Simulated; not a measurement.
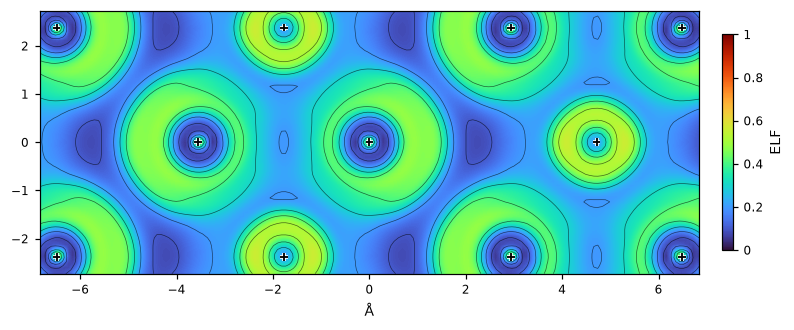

The ELF on a plane through atoms (crosses mark nuclei in the plane).

Computed with Kohn-Sham DFT of a periodic cell, PBE, built-in PAW.

Candidates:
A. Bi₂Pd, a = 3.36 Å, b = 3.36 Å, c = 12.98 Å, α = 90.00°, β = 90.00°, γ = 90.00°. Space group I4/mmm; computed pressure about 3 GPa in this cell.
B. Te₂Pt, a = 4.09 Å, b = 4.09 Å, c = 5.40 Å, α = 90.00°, β = 90.00°, γ = 120.00°. Space group P-3m1.
C. PtS₂, a = 3.54 Å, b = 3.54 Å, c = 5.04 Å, α = 90.00°, β = 90.00°, γ = 120.00°. Space group P-3m1; not relaxed (largest force 1.3 eV/Å); computed pressure about 12 GPa in this cell.

Which system is this?

Answer. Candidate A: Bi₂Pd on the (11̄0) plane of the conventional cell, which holds Bi and Pd. Bi–Pd (2.97 Å): the ELF is about 0.30 at the midpoint; no localised pair shows between them.

Time and hardware: 3 timed runs behind this (inputs of 3 atoms) took 1.6 to 19 s of wall time each, on 2 threads of various Arm Neoverse and Intel Xeon processors. The hosts were shared, so the times are rough. The program was a development build.
